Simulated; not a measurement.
**Geometry relaxation of Ga₇FeAs₈ (part 3 of 3)**

Continued. System: Ga₇FeAs₈ (defect cell, 16 atoms in the cell). Method: DFT PBE, scalar-relativistic, plane waves, PAW, spin-polarised; cutoff 420 eV, 3×3×3 k-mesh, Gaussian smearing of 0.02 eV, collinear spins. The structure derives from an entry of the Crystallography Open Database.

Geometry of the input (Å; fractional positions):
```
0.0000  5.7454  -5.7454
5.7454  5.7454  0.0000
5.7454  0.0000  -5.7454
Fe 0.5045  0.5034  -0.0098
Ga 0.5000  0.0000  -0.0000
Ga 1.0000  0.5000  0.0000
Ga 1.0000  0.0000  -0.0000
Ga 0.5000  0.5000  0.5000
Ga 0.5000  0.0000  0.5000
Ga 1.0000  0.5000  0.5000
Ga 1.0000  0.0000  0.5000
As 0.3798  0.3721  0.3739
As 0.3750  0.8750  0.3750
As 0.8750  0.3750  0.3750
As 0.8750  0.8750  0.3750
As 0.3684  0.3746  0.8814
As 0.3749  0.8819  0.8739
As 0.8622  0.3809  0.8773
As 0.8750  0.8750  0.8750
```

**Output, continued**
```
  k-point 2 ↑: bands = ["-80.8139", "-46.9670", "-46.8337", "-46.8271", "-27.6192", "-27.6190", "-27.6175", "-27.6174", "-27.6167", "-27.6165", "-27.6164", "-27.6163", "-27.5872", "-27.5862", "-27.5852", "-27.5846", "-27.5845", "-27.5839", "-27.5838", "-27.5835", "-27.5833", "-27.5820", "-27.5810", "-27.5807", "-27.5346", "-27.5343", "-27.5340", "-27.5336", "-27.5335", "-27.5333", "-27.5332", "-27.5330", "-27.5327", "-27.5319", "-27.5315", "-27.5314", "-27.5263", "-27.5257", "-27.5257", "-27.5253", "-27.5252", "-27.5250", "-27.5248", "-27.5247", "-7.2306", "-7.2306", "-7.2302", "-7.2179", "-7.1973", "-7.1947", "-7.1879", "-7.1614", "-7.1458", "-7.1451", "-7.1403", "-7.1367", "-7.1342", "-7.1302", "-7.1285", "-7.1280", "-7.1256", "-7.1238", "-7.1202", "-7.1184", "-7.1146", "-7.1044", "-7.1035", "-7.0984", "-7.0964", "-7.0943", "-7.0884", "-7.0871", "-7.0866", "-7.0842", "-7.0839", "-7.0813", "-7.0808", "-7.0792", "-7.0762", "-4.4242", "-3.6839", "-3.0773", "-3.0766", "-2.9685", "-2.7527", "-2.7522", "-2.6927", "1.3592", "1.3648", "1.3812", "1.4456", "1.4521", "2.1827", "2.9871", "4.3431", "4.3586", "4.3723", "4.5388", "4.5401", "4.8713", "4.9384", "4.9748", "5.0692", "5.3663", "5.4819", "5.5052", "5.6851", "5.7344", "6.0552", "6.4328", "6.4622", "6.4843", "6.9669", "6.9701", "7.9262", "7.9273", "8.8021", "9.1699", "9.5817", "9.5868", "9.7151", "9.9250", "9.9317", "10.6270", "10.9440", "10.9512", "11.7400", "11.9389", "11.9409", "12.0218", "12.0254", "12.1198", "12.5040", "12.5058", "13.0229", "13.3034", "13.5885", "13.5916", "14.6239"]
  k-point 13 ↓: bands = ["-77.9636", "-44.1175", "-44.0722", "-44.0699", "-27.6180", "-27.6178", "-27.6164", "-27.6162", "-27.6155", "-27.6154", "-27.6153", "-27.6152", "-27.5932", "-27.5927", "-27.5922", "-27.5914", "-27.5908", "-27.5906", "-27.5904", "-27.5902", "-27.5900", "-27.5896", "-27.5895", "-27.5893", "-27.5368", "-27.5366", "-27.5364", "-27.5361", "-27.5360", "-27.5359", "-27.5357", "-27.5355", "-27.5342", "-27.5337", "-27.5332", "-27.5331", "-27.5282", "-27.5278", "-27.5275", "-27.5274", "-27.5274", "-27.5271", "-27.5269", "-27.5268", "-7.2277", "-7.2250", "-7.2182", "-7.2115", "-7.1967", "-7.1927", "-7.1824", "-7.1728", "-7.1393", "-7.1363", "-7.1353", "-7.1343", "-7.1296", "-7.1275", "-7.1268", "-7.1257", "-7.1245", "-7.1238", "-7.1212", "-7.1178", "-7.1160", "-7.0978", "-7.0966", "-7.0948", "-7.0934", "-7.0905", "-7.0887", "-7.0866", "-7.0836", "-7.0832", "-7.0814", "-7.0803", "-7.0789", "-7.0781", "-7.0755", "-3.9995", "-3.7610", "-3.6823", "-3.1494", "-3.0674", "-2.7283", "-2.7195", "-2.6487", "1.3171", "1.3513", "1.6340", "1.9136", "2.4293", "2.8702", "3.2414", "3.9026", "4.1113", "4.2100", "4.4169", "4.6500", "4.7957", "5.2694", "5.3041", "5.5339", "5.6201", "5.7086", "5.7181", "5.8004", "5.9220", "5.9486", "6.2136", "6.8050", "7.5000", "7.7351", "8.0077", "8.3906", "8.8384", "9.9342", "10.0248", "10.1467", "10.7506", "11.0111", "11.0737", "11.1201", "11.2671", "11.4303", "11.4523", "11.5258", "11.9690", "12.0298", "12.2901", "12.3615", "12.5823", "12.7105", "13.0651", "13.2309", "13.4989", "13.5184", "13.5637", "13.6412"]
--- Relaxed structure (6 steps of the walk, 4 accepted, 0 SCFs on fresh bases) ---
  F+E_penalty+E_count = -69814.43582706 eV   max|allowed force component| = 1.318e-2 eV/Å
  atoms:
    - { symbol: Fe, position: [0.49922779338581225, 0.5013777376536798, -0.0008113533372791915] }
    - { symbol: Ga, position: [0.4983978018409959, 0.001573207989302633, -0.0011269792353818808] }
    - { symbol: Ga, position: [1.0007264088036205, 0.4996480063110792, -0.000983356737376151] }
    - { symbol: Ga, position: [1.0001053754588478, 0.00159832868597648, -0.0008497201269397903] }
    - { symbol: Ga, position: [0.49849872738776346, 0.4996195027118584, 0.500528418444778] }
    - { symbol: Ga, position: [0.4984244739276242, 0.002181624892044265, 0.5004530121917012] }
    - { symbol: Ga, position: [1.0002987903205804, 0.499539379182255, 0.5012152907243318] }
    - { symbol: Ga, position: [0.9996397105504649, 0.0006457823314847122, 0.49977735374770615] }
    - { symbol: As, position: [0.3789419031648371, 0.3807755330570987, 0.3601646668430084] }
    - { symbol: As, position: [0.3746411405675581, 0.8756132860068513, 0.37478333271223213] }
    - { symbol: As, position: [0.8744396598592281, 0.3756446982422025, 0.3749552416108087] }
    - { symbol: As, position: [0.8743968875242053, 0.8756259818815182, 0.3750051798251127] }
    - { symbol: As, position: [0.37912879633545554, 0.38030252781088014, 0.8794418664934824] }
    - { symbol: As, position: [0.37884924815227095, 0.8623941637937348, 0.8791045456276352] }
    - { symbol: As, position: [0.8597186580922606, 0.38071198864937883, 0.8799931911709168] }
    - { symbol: As, position: [0.8743994761284738, 0.8756648630006553, 0.874891047645263] }
--- Löwdin populations: 16 sites ---
  site symbol       q [e]    m [muB]
     0     Fe     15.3322     2.6474
     1     Ga     12.9545     0.0239
     2     Ga     12.9546     0.0243
     3     Ga     12.9516     0.0291
     4     Ga     12.9516     0.0289
     5     Ga     12.9544     0.0241
     6     Ga     12.9548     0.0240
     7     Ga     12.9389    -0.0002
     8     As     15.1277    -0.0139
     9     As     15.0133    -0.0215
    10     As     15.0134    -0.0218
    11     As     15.0134    -0.0216
    12     As     15.1281    -0.0141
    13     As     15.1283    -0.0143
    14     As     15.1282    -0.0141
    15     As     15.0133    -0.0216
  spilling = 0.001945 (of n_electrons = 227.000000)
```

**Trajectory as extended XYZ (Å, eV, eV/Å), 6 frames, from step=1 to step=6**
```
16
Lattice="0.0000 5.7454 -5.7454 5.7454 5.7454 0.0000 5.7454 0.0000 -5.7454" Properties=species:S:1:pos:R:3:forces:R:3 step=1 energy=-69814.25597
Fe    2.8355    5.7909   -2.8422    0.5580  -0.4399   0.1679
Ga    0.0000    2.8727   -2.8727    0.1258   0.0996  -0.0586
Ga    2.8727    8.6181   -5.7454    0.0446  -0.2206   0.2052
Ga    0.0000    5.7454   -5.7454    0.1125   0.1173   0.0937
Ga    5.7454    5.7454   -5.7454    0.0971  -0.1626  -0.1078
Ga    2.8727    2.8727   -5.7454    0.0030   0.0077  -0.0254
Ga    5.7454    8.6181   -8.6181   -0.0685   0.0664  -0.1591
Ga    2.8727    5.7454   -8.6181    0.0000   0.0034   0.0128
As    4.2862    4.3199   -4.3298   -0.2870   0.4236   0.6969
As    7.1817    7.1817   -4.3090    0.0062  -0.0276  -0.0266
As    4.3090    7.1817   -7.1817    0.0203  -0.0250  -0.0120
As    7.1817   10.0544   -7.1817   -0.0160   0.0143  -0.0143
As    7.2162    4.2690   -7.1808    0.0433   0.7397  -0.3652
As   10.0875    7.2205   -7.1744   -0.5889  -0.6203  -0.2980
As    7.2285    7.1423   -9.9941   -0.0568  -0.0027  -0.1194
As   10.0544   10.0544  -10.0544    0.0066   0.0267   0.0098
16
Lattice="0.0000 5.7454 -5.7454 5.7454 5.7454 0.0000 5.7454 0.0000 -5.7454" Properties=species:S:1:pos:R:3:forces:R:3 step=2 energy=-69814.42381
Fe    2.8693    5.7595   -2.8627    0.0995  -0.1006   0.0897
Ga   -0.0001    2.8697   -2.8534    0.0415   0.0234  -0.0799
Ga    2.8599    8.6240   -5.7510    0.0808  -0.0692   0.0670
Ga    0.0044    5.7576   -5.7442    0.0296  -0.0369   0.0365
Ga    5.7401    5.7258   -5.7358    0.0432   0.0572  -0.0429
Ga    2.8944    2.8815   -5.7349   -0.0772  -0.0240  -0.0304
Ga    5.7488    8.6175   -8.6352    0.0231  -0.0309   0.0461
Ga    2.8747    5.7468   -8.6147   -0.0022   0.0051  -0.0085
As    4.2648    4.3562   -4.2548   -0.1196   0.1169   0.1403
As    7.1820    7.1815   -4.3119    0.0063   0.0135   0.0383
As    4.3174    7.1815   -7.1790   -0.0328   0.0061   0.0011
As    7.1821   10.0517   -7.1799    0.0271   0.0076   0.0055
As    7.2263    4.3461   -7.2174    0.0661   0.1794  -0.1489
As   10.0239    7.1503   -7.2108   -0.1775  -0.1459  -0.1205
As    7.2428    7.1281   -9.9999    0.0050   0.0076   0.0015
As   10.0589   10.0550  -10.0529   -0.0127  -0.0092   0.0051
16
Lattice="0.0000 5.7454 -5.7454 5.7454 5.7454 0.0000 5.7454 0.0000 -5.7454" Properties=species:S:1:pos:R:3:forces:R:3 step=3 energy=-69814.42069 accepted=F
Fe    2.8764    5.7466   -2.8670    0.0003   0.0004  -0.0005
Ga    0.0034    2.8735   -2.8587   -0.0010   0.0020   0.0486
Ga    2.8688    8.6189   -5.7407   -0.0533   0.0017   0.0009
Ga    0.0036    5.7535   -5.7401    0.0005   0.0482   0.0000
Ga    5.7480    5.7386   -5.7408    0.0016  -0.0510   0.0006
Ga    2.8849    2.8744   -5.7406    0.0479  -0.0005   0.0008
Ga    5.7490    8.6182   -8.6223    0.0009   0.0018  -0.0472
Ga    2.8747    5.7473   -8.6142    0.0012  -0.0028   0.0018
As    4.2422    4.3800   -4.2330    0.1550  -0.1528  -0.1560
As    7.1822    7.1858   -4.3073    0.0216  -0.0214   0.0213
As    4.3142    7.1846   -7.1754   -0.0199  -0.0203  -0.0221
As    7.1830   10.0530   -7.1752    0.0190   0.0219  -0.0214
As    7.2556    4.3799   -7.2471   -0.1543  -0.1541   0.1563
As    9.9881    7.1130   -7.2461    0.1535   0.1522   0.1517
As    7.2561    7.1124   -9.9794   -0.1540   0.1541  -0.1546
As   10.0596   10.0533  -10.0510   -0.0190   0.0206   0.0198
16
Lattice="0.0000 5.7454 -5.7454 5.7454 5.7454 0.0000 5.7454 0.0000 -5.7454" Properties=species:S:1:pos:R:3:forces:R:3 step=4 energy=-69814.43583
Fe    2.8759    5.7489   -2.8636    0.0092  -0.0098   0.0002
Ga    0.0026    2.8725   -2.8570    0.0029   0.0059   0.0052
Ga    2.8650    8.6202   -5.7439   -0.0051  -0.0099   0.0132
Ga    0.0043    5.7552   -5.7411    0.0057   0.0043   0.0076
Ga    5.7462    5.7346   -5.7398    0.0043   0.0028  -0.0026
Ga    2.8878    2.8762   -5.7389    0.0031  -0.0025  -0.0020
Ga    5.7497    8.6171   -8.6268    0.0036  -0.0012  -0.0028
Ga    2.8751    5.7470   -8.6147    0.0020  -0.0029  -0.0003
As    4.2570    4.3649   -4.2465   -0.0021   0.0010   0.0021
As    7.1840    7.1832   -4.3057   -0.0056   0.0034  -0.0053
As    4.3125    7.1822   -7.1783    0.0068   0.0054   0.0062
As    7.1854   10.0546   -7.1783   -0.0068  -0.0050   0.0062
As    7.2377    4.3632   -7.2310   -0.0010   0.0069  -0.0058
As   10.0056    7.1314   -7.2274   -0.0108  -0.0067  -0.0073
As    7.2432    7.1268   -9.9953   -0.0112   0.0117  -0.0086
As   10.0576   10.0548  -10.0503    0.0051  -0.0035  -0.0059
16
Lattice="0.0000 5.7454 -5.7454 5.7454 5.7454 0.0000 5.7454 0.0000 -5.7454" Properties=species:S:1:pos:R:3:forces:R:3 step=5 energy=-69814.43041 accepted=F
Fe    2.8759    5.7489   -2.8636    0.0098  -0.0104  -0.0001
Ga    0.0026    2.8725   -2.8425    0.0034   0.0060  -0.0876
Ga    2.8601    8.6202   -5.7439    0.0278  -0.0104   0.0135
Ga    0.0043    5.7357   -5.7411    0.0052   0.1262   0.0069
Ga    5.7462    5.7541   -5.7398    0.0042  -0.1189  -0.0024
Ga    2.8928    2.8762   -5.7389   -0.0298  -0.0025  -0.0022
Ga    5.7497    8.6171   -8.6413    0.0039  -0.0016   0.0890
Ga    2.8751    5.7470   -8.6147    0.0019  -0.0029  -0.0003
As    4.2554    4.3588   -4.2419    0.0215   0.1027  -0.0711
As    7.1851    7.1877   -4.3024   -0.0010   0.0192   0.0065
As    4.3113    7.1867   -7.1816    0.0023   0.0214  -0.0058
As    7.1865   10.0501   -7.1816   -0.0020  -0.0209  -0.0056
As    7.2393    4.3572   -7.2355   -0.0248   0.1088   0.0677
As   10.0040    7.1375   -7.2319    0.0125  -0.1089   0.0671
As    7.2448    7.1328   -9.9908   -0.0351  -0.0884  -0.0816
As   10.0565   10.0503  -10.0470    0.0004  -0.0193   0.0060
16
Lattice="0.0000 5.7454 -5.7454 5.7454 5.7454 0.0000 5.7454 0.0000 -5.7454" Properties=species:S:1:pos:R:3:forces:R:3 step=6 energy=-69814.43583
Fe    2.8759    5.7489   -2.8636    0.0092  -0.0098   0.0002
Ga    0.0026    2.8725   -2.8570    0.0029   0.0059   0.0052
Ga    2.8650    8.6202   -5.7439   -0.0051  -0.0099   0.0132
Ga    0.0043    5.7552   -5.7411    0.0057   0.0043   0.0076
Ga    5.7462    5.7346   -5.7398    0.0043   0.0028  -0.0026
Ga    2.8878    2.8762   -5.7389    0.0031  -0.0025  -0.0020
Ga    5.7497    8.6171   -8.6268    0.0036  -0.0012  -0.0028
Ga    2.8751    5.7470   -8.6147    0.0020  -0.0029  -0.0003
As    4.2570    4.3649   -4.2465   -0.0021   0.0010   0.0021
As    7.1840    7.1832   -4.3057   -0.0056   0.0034  -0.0053
As    4.3125    7.1822   -7.1783    0.0068   0.0054   0.0062
As    7.1854   10.0546   -7.1783   -0.0068  -0.0050   0.0062
As    7.2377    4.3632   -7.2310   -0.0010   0.0069  -0.0058
As   10.0056    7.1314   -7.2274   -0.0108  -0.0067  -0.0073
As    7.2432    7.1268   -9.9953   -0.0112   0.0117  -0.0086
As   10.0576   10.0548  -10.0503    0.0051  -0.0035  -0.0059
```

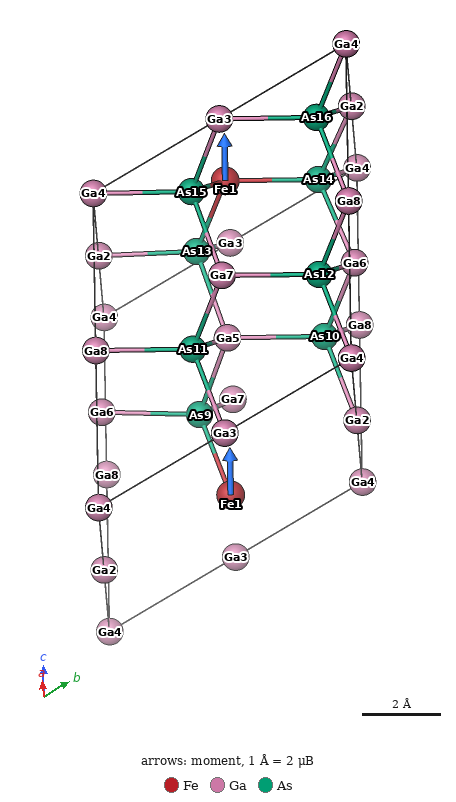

Fig. 1: Magnetic moments of the sites as blue arrows (ball-and-stick view of the cell of the calculation, seen at an oblique angle; atoms are numbered from 1 in the order of the input); small moments hardly show. The run is collinear, so the axis drawn is arbitrary. Site moments: Fe1 (2.49 μB). They are counted near the atoms and needn't add up to the moment of the cell.

Run time: the PBE relaxation behind this (16 atoms in its input) took 31 min of wall time on 2 threads of Intel Xeon at 2.7 GHz, with a peak memory of 1.8 GiB. Launch command: `dft run input.yaml --threads 2 --pin off --max-ram 5120MiB --backend cpu --events-out ev --progress --plain --runs-dir out`. The host was shared, and the program was a development build.
